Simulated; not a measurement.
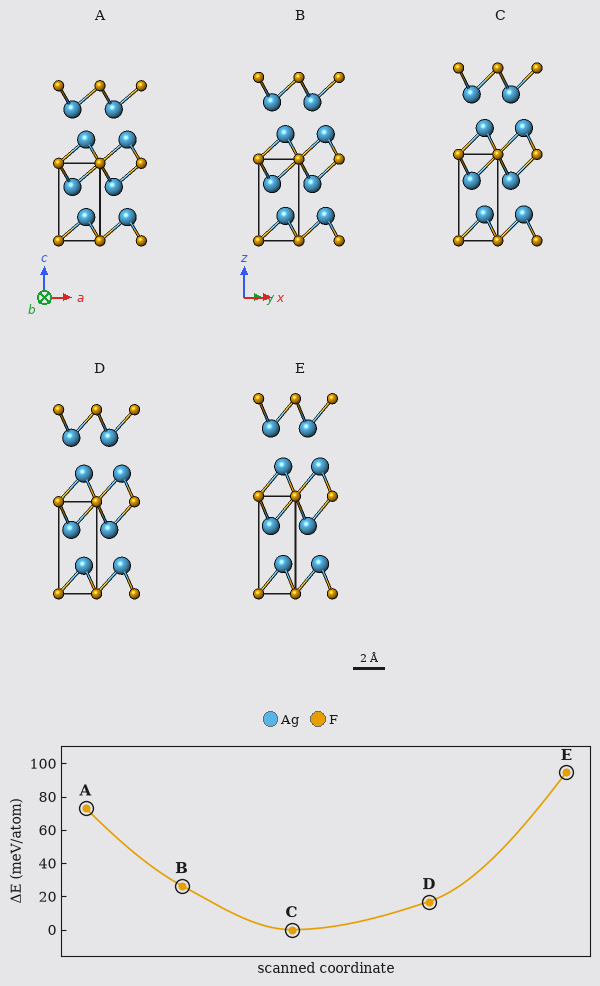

A scan of solid Ag$_{2}$F (P-3m1) along one coordinate. x, y and z are the Cartesian axes of the input. A ball-and-stick model of the cell of the calculation, repeated 2 × 3 × 2 with one cell outlined, seen along the b axis.

The calculation used DFT PBE+D3(BJ), scalar-relativistic, plane waves, PAW. Settings: plane-wave cutoff 420 eV; k-point mesh 21 × 21 × 10; occupations gaussian; smearing width 0.15 eV; no spin polarisation. Energies (free energies at the smearing named) are counted from the cell as listed in its source, which wasn't relaxed.

Q: What is being scanned?

A: The ratio of the cell's length along z to its lengths across, counted as 1 for the reference, is changed at fixed volume (a c/a path), with the atoms kept at their fractional coordinates. In the frames the relative ratio is 0.85 (A), 0.92 (B), 1.00 (C), 1.10 (D), 1.20 (E). Of the computed points the lowest is at the relative ratio 1.00, 0.0 meV/atom. The end points stand at 73.2 meV/atom (0.85) and 94.6 meV/atom (1.20). The unrelaxed reference is under a pressure of 2.1 GPa. The distortion keeps the space group P-3m1. At the relative ratio 1.20 the cell of the drawing goes a 2.977 → 2.802 Å, b 2.977 → 2.802 Å, c 5.688 → 6.423 Å.

Run times: 5 of the runs behind this (PBE+D3(BJ) single point; inputs of 3 atoms) took 19 to 23 s of wall time each (median 20 s), on one thread (processor not recorded). Launch command: `dft run input.yaml --threads 1 --pin off --max-ram 1228MiB --backend cpu --events-out ev --progress --plain --runs-dir out`. The program was a development build.
